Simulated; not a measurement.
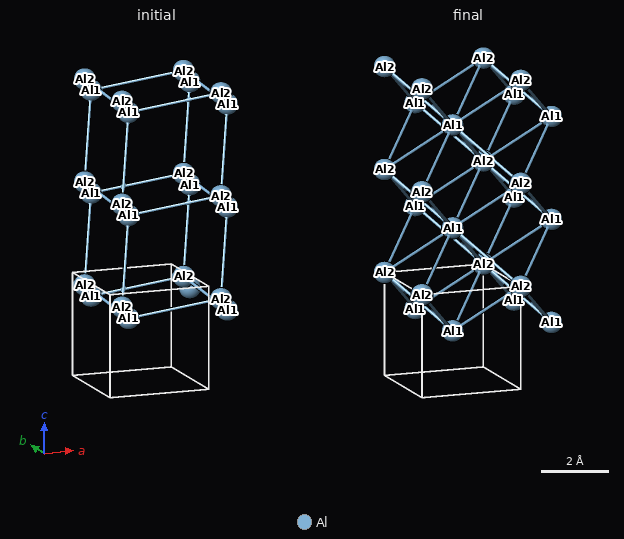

The structure of crystalline Al (set up in P-1) before (left) and after (right) a relaxation, at one scale.

The picture is a ball-and-stick view of the cell of the calculation, repeated 2 × 2 × 3 with one cell outlined, seen slightly off an axis.

Case: a zone-boundary wave of random shape, sigma 0.4 Å; relaxed back.

Theory: DFT r2SCAN, scalar-relativistic, plane waves, PAW. Settings: plane-wave cutoff 500 eV; k-point mesh 10 × 10 × 10; occupations gaussian; smearing width 0.15 eV; no spin polarisation; atoms relaxed in a fixed cell; force threshold 0.01 eV/Å; at most 80 steps.

### Describe what moved and what it gained.

Over 4 accepted moves (5 points after the start) the energy falls by 3468 meV per atom. Largest force component: 10 eV/Å at the start, 0.0017 eV/Å at the end. 1 step only repeated the SCF at the same geometry. The largest moves, 0.62 Å, are those of Al1 and Al2. Al1 goes roughly along [1 0 −1]. The cell stays as it was. Some distances before and after: Al1–Al2 3.907 → 2.762 Å, Al1–Al2 (another image) 1.750 → 2.761 Å, Al1–Al2 (another image) 3.759 → 2.762 Å, Al1–Al2 (another image) 2.049 → 2.761 Å. New near contacts form: Al1–Al2 (3.76 → 2.76 Å), Al1–Al2 (3.91 → 2.76 Å). Bond angles that change, for instance: Al2–Al1–Al2 113.9° → 70.5°, Al2–Al1–Al2 129.7° → 109.5°, Al2–Al1–Al2 128.1° → 109.5°. Within 0.06 Å the space group is C2/m at the start and Im-3m at the end; at a tighter tolerance it can be lower.

Time and hardware: the r2SCAN relaxation behind this (2 atoms in its input) took 57 s (wall time) on one thread of virtual AMD Turin (Zen 5), with a peak memory of 0.56 GiB. Command: `dft run input.yaml --threads 1 --pin off --max-ram 2560MiB --backend cpu --events-out ev --progress --plain --runs-dir out`. The host was shared, so the time is rough. The program was a development build.
